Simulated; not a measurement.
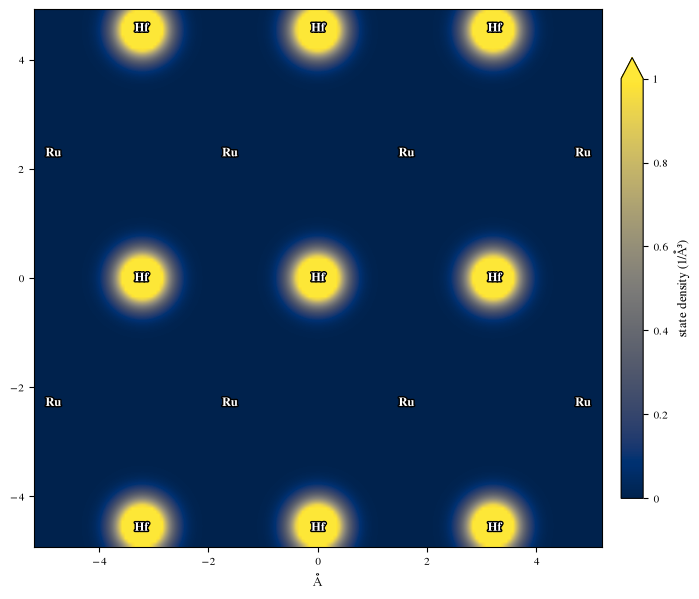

*HfRu. Density of the Kohn–Sham states from −11.94 to −11.82 eV about the Fermi level (a separate group of bands), scaled to one electron a cell: a map on the (110) plane of the conventional cell.*

Space group Pm-3m; the calculation finds a residual pressure of about 3 GPa at this fixed cell.

Computed with DFT PBE, scalar-relativistic, plane waves, PAW.

In a PAW calculation such maps are meaningful between the atoms, not at the nuclei.

Q: Which atoms and orbitals make up these states?

A: Projected on a minimal set of atomic orbitals (Löwdin), they are Hf 4f (over 95 %).
- In space (atomic cells sized by Bader volumes) the density divides as Hf over 95 % and Ru little.
- It nearly vanishes midway along the shortest Hf–Ru contact.
- It nearly vanishes midway along the shortest Hf–Hf contact.
- The group holds 14 electrons when full, in the cell of the calculation (2 atoms).
- Little of the density lies between the atoms' surroundings.

The run took 5.5 s on 1 thread of Arm Neoverse N1, with other jobs on the host, peak memory 0.34 GiB.
